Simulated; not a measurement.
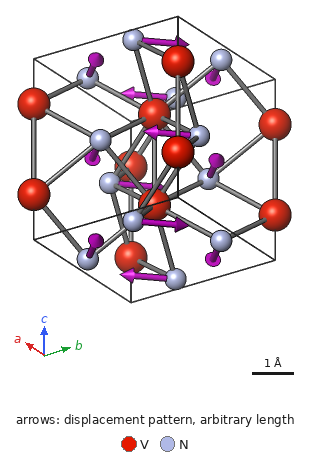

One vibrational mode of a crystal of VN2 at the zone centre. Displacements are drawn as purple arrows; their common scale and sign are arbitrary. Style: ball-and-stick. Shown: the conventional cell (2 times the calculation's cell), from a free direction. Lengths and directions refer to the drawn axes.

Level of theory: DFT PBEsol, scalar-relativistic, plane waves, PAW.

The input:
```yaml
crystal:
  lattice:
    - [-2.1286281853, 2.1286281853, 2.4641669472]
    - [2.1286281853, -2.1286281853, 2.4641669472]
    - [2.1286281853, 2.1286281853, -2.4641669472]
  atoms:
    - { symbol: V, position: [0.25, 0.25, 0.0] }
    - { symbol: V, position: [0.75, 0.75, 0.0] }
    - { symbol: "N", position: [0.1142801445, 0.6142801445, 0.728560289] }
    - { symbol: "N", position: [0.6142801445, 0.8857198555, 0.5] }
    - { symbol: "N", position: [0.8857198555, 0.3857198555, 0.271439711] }
    - { symbol: "N", position: [0.3857198555, 0.1142801445, 0.5] }
basis:
  ecutwfc: 420
kpoints:
  mp_grid: { grid: [12, 12, 12] }
hamiltonian:
  xc: pbesol
scf:
  occupations: { method: fermi_dirac, width: 0.15 }
output:
  eigenvalues: true
phonons:
  method: dfpt
  eigenvectors: true
```

Command:
```bash
dft run input.yaml --threads 2 --pin off --max-ram 6144MiB --backend cpu --events-out ev --progress --plain --runs-dir out
```

The frequencies depend somewhat on the k-mesh and the smearing.

### What mode is this, and where does it lie in the spectrum?

This is the A₁g mode at 1002 cm⁻¹, optical level 10 of 11, counted from below, Raman-active by symmetry. The V atoms stay at rest; atoms of one kind move against one another, with no net shift of their sublattice; it stretches short N–N bonds (1.38 Å).

The PBEsol phonon run behind this took 5.4 min (wall time) on 2 threads of virtual AMD Turin (Zen 5), with a peak memory of 3.8 GiB. The host was shared, and the program was a development build.
